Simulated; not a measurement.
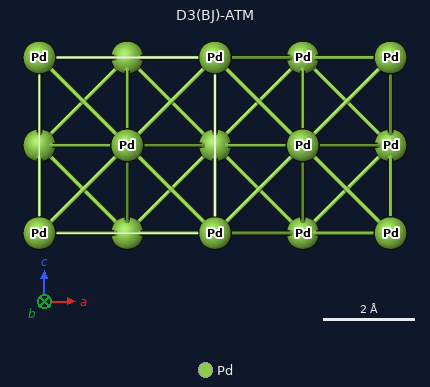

Crystalline Pd (set up in Fm-3m), relaxed (cell and atoms) with several dispersion corrections. The picture shows the result with D3(BJ)-ATM. A ball-and-stick model of the conventional cell (4 times the calculation's cell), repeated 2 × 1 × 1 with one cell outlined, seen along the b axis. Lengths and directions refer to the drawn axes.

Computed with an electronic-structure code: PBE, built-in PAW. Set-up: plane-wave cutoff 420 eV; k-point mesh 12 × 12 × 12; occupations fermi-dirac; smearing width 0.05 eV; no spin polarisation; cell and atoms relaxed; force threshold 0.01 eV/Å.

| dispersion correction | volume (Å³/atom) | a (Å) |
| --- | --- | --- |
| D3(BJ)-ATM | 14.844 | 3.901 |
| none | ? | ? |
| D3(BJ) | 14.702 | 3.889 |
| D4 | 14.902 | 3.906 |

> One row is withheld. What does the calculation give there?

With none the volume is the largest of the series, above D4 (14.902). The calculation gives 15.315 Å³/atom (a = 3.942 Å). In order of volume: D3(BJ) < D3(BJ)-ATM < D4 < none; the spread is 4.2 %.

Whether another phase lies lower wasn't checked.

Timing: 4 timed runs behind this took 2.3 to 3 s of wall time each, on 2 threads of Arm Neoverse V1. Among them: PBE+D3(BJ) cell relaxation, 2.3 s; PBE+D4 cell relaxation, 2.9 s; PBE cell relaxation, 3 s. Each time covers all that its run computed. The hosts were shared, and the program was a development build.
